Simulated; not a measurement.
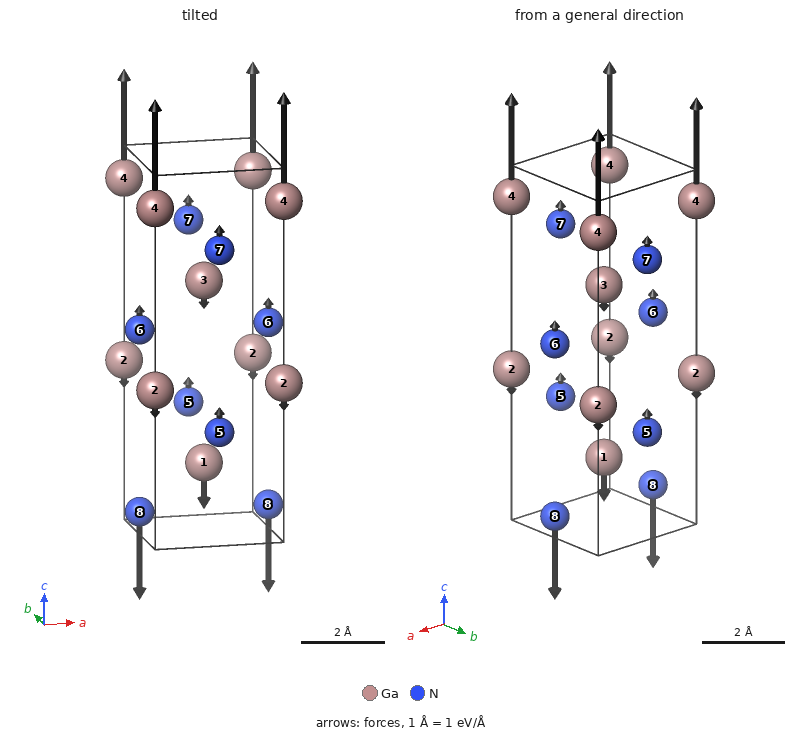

An orthographic spheres-only view of the structure, slightly off an axis and from a general direction. The box is the simulation cell; atoms on or close to its faces, edges and corners are drawn wherever they repeat. The arrows are the computed forces on the atoms.

System: GaN. Results below were computed with DFT PBE, scalar-relativistic, plane waves, PAW; the settings were 420 eV cutoff, an 8×8×3 sampling of the Brillouin zone, Gaussian smearing of 0.05 eV, no spin polarisation.

Is the structure at a minimum of the energy?

Answer. No. The atoms still feel forces of up to about 2.3 eV/Å, far above a usual threshold of 0.01 to 0.03 eV/Å.

Which atom has the biggest force on it?

Answer. Ga4, about 2.3 eV/Å.

It goes back to a structure listed in the Materials Project. The cell was then strained or its atoms displaced on purpose. It was the input of a calculation with the program.

Timing: the PBE single point behind this (8 atoms in its input) needed 10 s (wall time) on 2 threads of Arm Neoverse V2, with a peak memory of 0.42 GiB. The host was shared, so the time is rough. The program was a development build.
